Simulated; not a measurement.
```
C
1.0
     2.44551    0.00000    0.00000
     0.00000    4.23319    0.00000
     0.00000    0.00000    6.24215
C
8
Direct
  0.00000 0.16677 0.00000
  0.50000 0.66677 0.00000
  0.50000 0.16677 0.50000
  0.00000 0.66677 0.50000
  0.50000 0.33323 0.00000
  0.00000 0.83323 0.00000
  0.00000 0.33323 0.50000
  0.50000 0.83323 0.50000
```

Space group Fmmm; PAW files of the earlier set (soft_1).

These are results of DFT LDA+D3(BJ), scalar-relativistic, plane waves, PAW, not measurements.

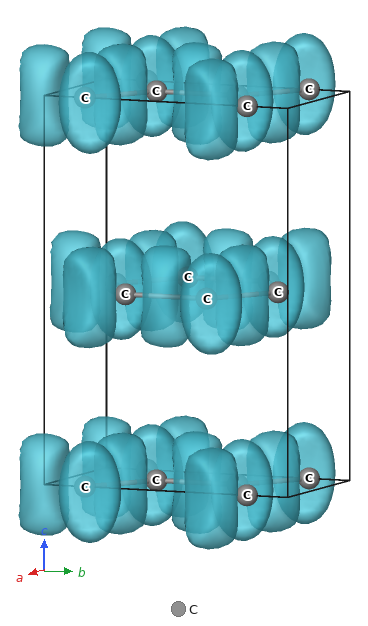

C. Isosurface of the electron localisation function at 0.7 (cyan), seen slightly off an axis. Only the valence region is drawn (cores and ρ < 0.01 e/Å³ removed). Sticks mark near contacts.

Q: What do the ELF domains correspond to?

A: The surface consists of twelve regions between bonded C–C atoms, counted in one cell of 8 atoms. Any copies at cell faces, edges or corners count once. Profiles from the grid: C–C (1.41 Å): the ELF peaks at about 0.95 between the atoms.

Q: Does the calculation make it a metal, or give it a gap?

A: It has no gap at the Fermi level at this level of theory.

The LDA+D3(BJ) cell relaxation behind this (2 atoms in its input) took 10 s of wall time on 4 threads of Arm Neoverse V2, with a peak memory of 0.38 GiB. Launch command: `dft run input.yaml --threads 4 --pin off --max-ram 8192MiB --backend cpu --events-out ev --progress --plain --runs-dir out`. The host was shared with other jobs. The program was a development build.
